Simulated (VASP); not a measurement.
Geometry relaxation of NaFeO2 (part 2 of 4)

Continued. System: NaFeO2 (4 atoms in the cell). Method: Kohn-Sham DFT of a periodic cell, LDA, VASP PAW LDA potentials, recommended, spin-polarised (VASP 6.6.1); cutoff 600 eV, 7×7×7 k-mesh, fermi-dirac of 0.05 eV, collinear spins. The structure derives from a Materials Project entry. It belongs to a series of runs on one base structure; here: pressure_gpa = 10.

Geometry of the input (Å; fractional positions):
```
1.5090  0.8712  5.3371
-1.5090  0.8712  5.3371
0.0000  -1.7424  5.3371
Fe 0.5000  0.5000  0.5000
Na 0.0000  0.0000  0.0000
O  0.2349  0.2349  0.2349
O  0.7651  0.7651  0.7651
```

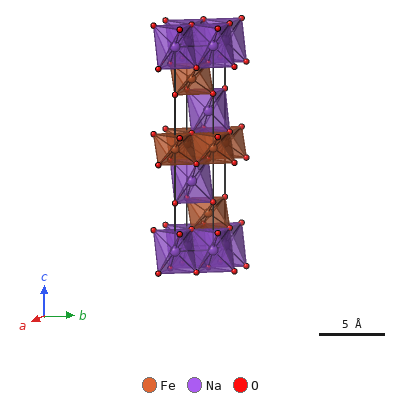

The structure as given in the input (polyhedral view of the cell 3 times as large as that of the calculation, set on its symmetry axes, seen slightly off an axis; polyhedra are completed across the faces of the cell).

Parts of OUTCAR, continued:
```
 Subroutine GETGRP returns: Found 12 space group operations
 (whereof 12 operations were pure point group operations)
 out of a pool of 12 trial point group operations.

The dynamic configuration has the point symmetry D_3d.

Analysis of structural, dynamic, and magnetic symmetry:
=====================================================================
 Subroutine PRICEL returns:
 Original cell was already a primitive cell.

 Routine SETGRP: Setting up the symmetry group for a
 trigonal (rhombohedral) supercell.

 Subroutine GETGRP returns: Found 12 space group operations
 (whereof 12 operations were pure point group operations)
 out of a pool of 12 trial point group operations.

The overall configuration has the point symmetry D_3d.

 Subroutine INISYM returns: Found 12 space group operations
 (whereof 12 operations are pure point group operations),
 and found     1 'primitive' translations

----------------------------------------------------------------------------------------

                                     Primitive cell

  volume of cell :      42.0991

  direct lattice vectors                    reciprocal lattice vectors
     1.509002995  0.871223285  5.337054717     0.331344604  0.191301896  0.062456420
    -1.509002995  0.871223285  5.337054717    -0.331344604  0.191301896  0.062456420
     0.000000000 -1.742446570  5.337054717     0.000000000 -0.382603793  0.062456420

  length of vectors
     5.614291861  5.614291861  5.614291861     0.387667985  0.387667985  0.387667985

  position of ions in fractional coordinates (direct lattice)
     0.500000000  0.500000000  0.500000000
     0.000000000  0.000000000  0.000000000
     0.234861160  0.234861160  0.234861160
     0.765138840  0.765138840  0.765138840

  ion indices of the primitive-cell ions
   primitive index   ion index
                 1           1
                 2           2
                 3           3
                 4           4

----------------------------------------------------------------------------------------

 KPOINTS: regular mesh

Automatic generation of k-mesh.
 Grid dimensions read from file:
 generate k-points for:    7    7    7

 Generating k-lattice:

  Cartesian coordinates                     Fractional coordinates (reciprocal lattice)
     0.047334943  0.027328842  0.008922346     0.142857143  0.000000000  0.000000000
    -0.047334943  0.027328842  0.008922346     0.000000000  0.142857143  0.000000000
     0.000000000 -0.054657685  0.008922346    -0.000000000 -0.000000000  0.142857143

  Length of vectors
     0.055381141  0.055381141  0.055381141

  Shift w.r.t. Gamma in fractional coordinates (k-lattice)
     0.000000000  0.000000000  0.000000000

 Subroutine IBZKPT returns following result:
 ===========================================

 Found     44 irreducible k-points:

 Following reciprocal coordinates:
            Coordinates               Weight
  0.000000  0.000000  0.000000      1.000000
  0.142857  0.000000  0.000000      6.000000
  0.285714 -0.000000  0.000000      6.000000
  0.428571  0.000000  0.000000      6.000000
  0.142857  0.142857  0.000000      6.000000
  0.285714  0.142857  0.000000     12.000000
  0.428571  0.142857  0.000000     12.000000
 -0.428571  0.142857 -0.000000     12.000000
 -0.285714  0.142857  0.000000     12.000000
 -0.142857  0.142857  0.000000      6.000000
  0.285714  0.285714  0.000000      6.000000
  0.428571  0.285714  0.000000     12.000000
 -0.428571  0.285714 -0.000000     12.000000
 -0.285714  0.285714  0.000000      6.000000
  0.428571  0.428571  0.000000      6.000000
 -0.428571  0.428571  0.000000      6.000000
  0.142857  0.142857  0.142857      2.000000
  0.285714  0.142857  0.142857      6.000000
  0.428571  0.142857  0.142857      6.000000
 -0.428571  0.142857  0.142857      6.000000
 -0.285714  0.142857  0.142857      6.000000
 -0.142857  0.142857  0.142857      6.000000
  0.285714  0.285714  0.142857      6.000000
  0.428571  0.285714  0.142857     12.000000
 [... further k-points ...]
   k-points           NKPTS =     44   k-points in BZ     NKDIM =     44   number of bands    NBANDS=     19
   number of dos      NEDOS =    301   number of ions     NIONS =      4
   total plane-waves  NPLWV = 110592
   dimension x,y,z NGX =    48 NGY =   48 NGZ =   48
   dimension x,y,z NGXF=    96 NGYF=   96 NGZF=   96
   ions per type =               1   1   2
   NGX,Y,Z   is equivalent  to a cutoff of  14.21, 14.21, 14.21 a.u.
   NGXF,Y,Z  is equivalent  to a cutoff of  28.43, 28.43, 28.43 a.u.
 SYSTEM =  NaFeO2
   PREC   = accura    normal or accurate (medium, high low for compatibility)
   ISTART =      0    job   : 0-new  1-cont  2-samecut
   ICHARG =      2    charge: 1-file 2-atom 10-const
   ISPIN  =      2    spin polarized calculation?
   LNONCOLLINEAR =      F non collinear calculations
   LSORBIT =      F    spin-orbit coupling
   LASPH  =      T    aspherical Exc in radial PAW
   ENCUT  =  600.0 eV  44.10 Ry    6.64 a.u.  11.21 11.21 11.21*2*pi/ulx,y,z
   NELM   =    150;   NELMIN=  2; NELMDL= -5     # of ELM steps
   EDIFF  = 0.1E-05   stopping-criterion for ELM
   LREAL  =      F    real-space projection
   EDIFFG = -.1E-01   stopping-criterion for IOM
   NSW    =     40    number of steps for IOM
   IBRION =      2    ionic relax: 0-MD 1-quasi-New 2-CG
   NFREE  =      1    steps in history (QN), initial steepest desc. (CG)
   ISIF   =      3    stress and relaxation
   ISYM   =      2    0-nonsym 1-usesym 2-fastsym
   POTIM  = 0.5000    time-step for ionic-motion
   TEBEG  =    0.0;   TEEND  =   0.0 temperature during run
   PSTRESS=  100.0 pullay stress
   NELECT =      27.0000    total number of electrons
   NUPDOWN=      -1.0000    fix difference up-down
   EMIN   =  10.00;   EMAX   =-10.00  energy-range for DOS
   EFERMI =   0.00;   METHOD = LEGACY
   ISMEAR =    -1;   SIGMA  =   0.05  broadening in eV -4-tet -1-fermi 0-gaus
   EFERMI_NEDOS =   21; number of points for ismear=-14 and -15
   IALGO  =     38    algorithm
   IMIX   =      4    mixing-type and parameters
     AMIX     =   0.40;   BMIX     =  1.00
     AMIX_MAG =   1.60;   BMIX_MAG =  1.00
  volume/ion in A,a.u.               =      10.52        71.02
  Fermi-wavevector in a.u.,A,eV,Ry     =   1.411796  2.667907 27.118694  1.993168
  Thomas-Fermi vector in A             =   2.533611
   LORBIT       =     11    0 simple, 1 ext, 2 COOP (PROOUT), +10 PAW based schemes
   GGA     = CA    functional components
   LHFCALC =     F    Hartree Fock is set to
   AEXX    =    0.0000 exact exchange contribution
   IVDW    =     0    specifies the selected vdW correction
   LEPSILON=     F    determine dielectric tensor
   LRPA    =     F    only Hartree local field effects (RPA)
 conjugate gradient relaxation of ions
 spin polarized calculation
  energy-cutoff  :      600.00
  volume of cell :       42.10
 maximum number of plane-waves:      1422
 NGX is ok and might be reduce to    48
   NGX = 23   NGY = 23   NGZ = 23

--------------------------------------- Ionic step        1  -------------------------------------------

 number of electron      27.0000001 magnetization       2.4063239

 Free energy of the ion-electron system (eV)
  ---------------------------------------------------
  ext. energy  EPLUGINS =         0.00000000
  ---------------------------------------------------
  free energy    TOTEN  =       -27.40135811 eV

  energy without entropy =      -27.36045430  energy(sigma->0) =      -27.38090621

------------------------ aborting loop because EDIFF is reached ----------------------------------------

  FORCE on cell =-STRESS in cart. coord.  units (eV):
  Direction    XX          YY          ZZ          XY          YZ          ZX
  --------------------------------------------------------------------------------------
  -------------------------------------------------------------------------------------
  Total       -5.4222905     -5.4222905     -4.2959788      0.0000000      0.0000000      0.0000000
  in kB     -206.3577953   -206.3577953   -163.4934021      0.0000000      0.0000000      0.0000000
  external PRESSURE =    -292.0696643 kB  Pullay stress =     100.0000000 kB

 VOLUME and BASIS-vectors are now :
 -----------------------------------------------------------------------------
  energy-cutoff  :      600.00
  volume of cell :       42.10
      direct lattice vectors                 reciprocal lattice vectors
     1.509002995  0.871223285  5.337054717     0.331344604  0.191301896  0.062456420
    -1.509002995  0.871223285  5.337054717    -0.331344604  0.191301896  0.062456420
     0.000000000 -1.742446570  5.337054717     0.000000000 -0.382603793  0.062456420

 POSITION                                       TOTAL-FORCE (eV/Angst)
 -----------------------------------------------------------------------------------
      0.00000     -0.00000      8.00558        -0.000000     -0.000000     -0.000000
      0.00000      0.00000      0.00000         0.000000     -0.000000     -0.000000
      0.00000     -0.00000      3.76040         0.000000      0.000000     -1.307445
      0.00000     -0.00000     12.25076         0.000000     -0.000000      1.307445
 -----------------------------------------------------------------------------------
    total drift:                                0.000000      0.000000      0.000000

  FREE ENERGIE OF THE ION-ELECTRON SYSTEM (eV)
  ---------------------------------------------------
  free  energy   TOTEN  =       -27.4013581142 eV

  energy  without entropy=      -27.3604542960  energy(sigma->0) =      -27.38090621

  enthalpy is  TOTEN    =       -24.7737421050 eV   P V=        2.6276160092

--------------------------------------- Ionic step        2  -------------------------------------------

 number of electron      26.9999999 magnetization       1.0000134

------------------------ aborting loop because EDIFF is reached ----------------------------------------

  FORCE on cell =-STRESS in cart. coord.  units (eV):
  Direction    XX          YY          ZZ          XY          YZ          ZX
  --------------------------------------------------------------------------------------
  -------------------------------------------------------------------------------------
  Total        8.3670304      8.3670304      6.6111453      0.0000000     -0.0000000      0.0000000
  in kB      426.1739136    426.1739136    336.7380703      0.0000000     -0.0000000      0.0000000
  external PRESSURE =     296.3619658 kB  Pullay stress =     100.0000000 kB

 VOLUME and BASIS-vectors are now :
 -----------------------------------------------------------------------------
  energy-cutoff  :      600.00
  volume of cell :       31.46
      direct lattice vectors                 reciprocal lattice vectors
     1.362498099  0.786638644  4.891393850     0.366972989  0.211871954  0.068146901
    -1.362498099  0.786638644  4.891393850    -0.366972989  0.211871954  0.068146901
     0.000000000 -1.573277288  4.891393850     0.000000000 -0.423743908  0.068146901

 POSITION                                       TOTAL-FORCE (eV/Angst)
 -----------------------------------------------------------------------------------
      0.00000     -0.00000      7.33709         0.000000     -0.000000      0.000000
      0.00000     -0.00000     14.67418        -0.000000     -0.000000     -0.000000
      0.00000     -0.00000      3.38859         0.000000     -0.000000      1.698713
      0.00000     -0.00000     11.28559         0.000000      0.000000     -1.698713
 -----------------------------------------------------------------------------------
    total drift:                                0.000000      0.000000     -0.000000

  FREE ENERGIE OF THE ION-ELECTRON SYSTEM (eV)
  ---------------------------------------------------
  free  energy   TOTEN  =       -27.6904718960 eV

  energy  without entropy=      -27.6659753791  energy(sigma->0) =      -27.67822364

  enthalpy is  TOTEN    =       -25.7271817641 eV   P V=        1.9632901318

--------------------------------------- Ionic step        3  -------------------------------------------

 number of electron      27.0000000 magnetization       0.9999979

------------------------ aborting loop because EDIFF is reached ----------------------------------------

  FORCE on cell =-STRESS in cart. coord.  units (eV):
  Direction    XX          YY          ZZ          XY          YZ          ZX
  --------------------------------------------------------------------------------------
  -------------------------------------------------------------------------------------
  Total        2.9637120      2.9637120      2.2663119      0.0000000     -0.0000000      0.0000000
  in kB      140.0068488    140.0068488    107.0614085      0.0000000     -0.0000000      0.0000000
  external PRESSURE =      29.0250354 kB  Pullay stress =     100.0000000 kB

 VOLUME and BASIS-vectors are now :
 -----------------------------------------------------------------------------
  energy-cutoff  :      600.00
  volume of cell :       33.92
      direct lattice vectors                 reciprocal lattice vectors
     1.398988875  0.807706604  5.002397041     0.357400984  0.206345554  0.066634721
    -1.398988875  0.807706604  5.002397041    -0.357400984  0.206345554  0.066634721
     0.000000000 -1.615413207  5.002397041     0.000000000 -0.412691108  0.066634721

 POSITION                                       TOTAL-FORCE (eV/Angst)
 -----------------------------------------------------------------------------------
      0.00000     -0.00000      7.50360        -0.000000      0.000000     -0.000000
      0.00000      0.00000      0.00000         0.000000      0.000000     -0.000000
      0.00000     -0.00000      3.48155         0.000000     -0.000000      0.301169
      0.00000     -0.00000     11.52564         0.000000      0.000000     -0.301169
 -----------------------------------------------------------------------------------
    total drift:                                0.000000     -0.000000      0.000000

  FREE ENERGIE OF THE ION-ELECTRON SYSTEM (eV)
  ---------------------------------------------------
  free  energy   TOTEN  =       -28.1130583249 eV

  energy  without entropy=      -28.0839644712  energy(sigma->0) =      -28.09851140

  enthalpy is  TOTEN    =       -25.9962247200 eV   P V=        2.1168336049

[... ionic steps 4 to 13 ...]

--------------------------------------- Ionic step       14  -------------------------------------------

 number of electron      27.0000001 magnetization       0.9999978

------------------------ aborting loop because EDIFF is reached ----------------------------------------

  FORCE on cell =-STRESS in cart. coord.  units (eV):
  Direction    XX          YY          ZZ          XY          YZ          ZX
  --------------------------------------------------------------------------------------
  -------------------------------------------------------------------------------------
  Total        2.1017302      2.1017302      2.1017576      0.0000000     -0.0000000      0.0000000
  in kB       98.7381874     98.7381874     98.7394761      0.0000000     -0.0000000      0.0000000
  external PRESSURE =      -1.2613830 kB  Pullay stress =     100.0000000 kB

 VOLUME and BASIS-vectors are now :
 -----------------------------------------------------------------------------
  energy-cutoff  :      600.00
  volume of cell :       34.10
      direct lattice vectors                 reciprocal lattice vectors
     1.408752504  0.813343637  4.960693188     0.354923948  0.204915437  0.067194910
    -1.408752504  0.813343637  4.960693188    -0.354923948  0.204915437  0.067194910
     0.000000000 -1.626687275  4.960693188     0.000000000 -0.409830873  0.067194910

 POSITION                                       TOTAL-FORCE (eV/Angst)
 -----------------------------------------------------------------------------------
      0.00000     -0.00000      7.44104        -0.000000      0.000000     -0.000000
      0.00000     -0.00000      0.00000         0.000000      0.000000     -0.000000
      0.00000     -0.00000      3.46327         0.000000      0.000000     -0.024316
      0.00000     -0.00000     11.41881         0.000000     -0.000000      0.024316
 -----------------------------------------------------------------------------------
    total drift:                                0.000000      0.000000     -0.000000

  FREE ENERGIE OF THE ION-ELECTRON SYSTEM (eV)
  ---------------------------------------------------
  free  energy   TOTEN  =       -28.1329471300 eV

  energy  without entropy=      -28.1035041966  energy(sigma->0) =      -28.11822566
```

Time and hardware: the LDA cell relaxation behind this (4 atoms in its input) took 22 min of wall time on one MPI rank of Intel Xeon 6975P-C (Granite Rapids). The command was `mpirun -np 1 vasp_std > vasp.out`. The host was shared, so the time is rough.
